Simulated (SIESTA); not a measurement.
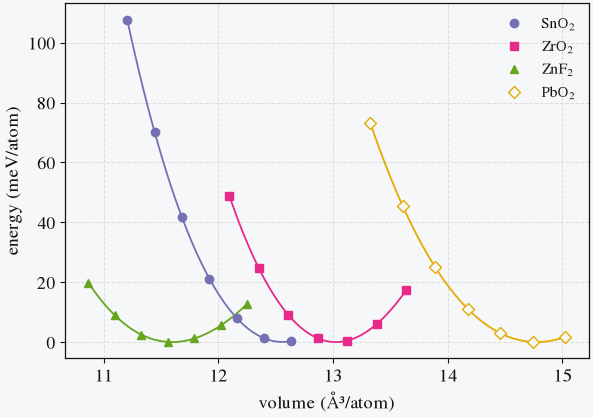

Plotted: energy against volume, with one curve for each compound, for PbO₂, SnO₂, ZnF₂ and ZrO₂ (all in space group P4_2/mnm (No. 136)).

How it was computed, with SIESTA 5.4.2: DFT in numerical atomic orbitals with pseudopotentials, no spin polarisation; energies at scaled volumes of the given cell, shape and fractions fixed, counted from the fit's minimum, third-order Birch-Murnaghan fit. Level: PBEsol.

occupations Fermi–Dirac; smearing width 0.05 eV; potentials PseudoDojo 0.4 standard, converted to PSML, two zetas on semicore shells.

Settings that differ: SnO2: k mesh 4×4×6; ZrO2: k mesh 4×4×6; ZnF2: k mesh 4×4×7; PbO2: k mesh 4×4×6.

Order the curves by fitted equilibrium volume, smallest first.

ZnF₂ 11.598, SnO₂ 12.560, ZrO₂ 13.026, PbO₂ 14.776 Å³/atom.

Order the curves by fitted bulk modulus, smallest first.

ZnF₂ 122.6, PbO₂ 133.5, SnO₂ 189.8, ZrO₂ 208.3 GPa.

Note: mulliken charges of long orbitals; short basis over semicore shells (ZnF2); spin-orbit coupling left out, heavy elements (PbO2); valence orbitals made in semicore potential (ZnF2); the atomic fractions, and in a volume scan the shape, are frozen while scaling, which makes layered, chain and framework solids too stiff.

Wall times with 6 atoms in the input, where recorded: PBEsol single point (6 runs), 4.5 to 6 min each; PBEsol equation of state (4 runs), 3.6 to 37 min each. They ran on one thread of various AMD EPYC, Arm Neoverse and Intel Xeon processors. Each time covers all that its run computed. The hosts were shared, so the times are rough.
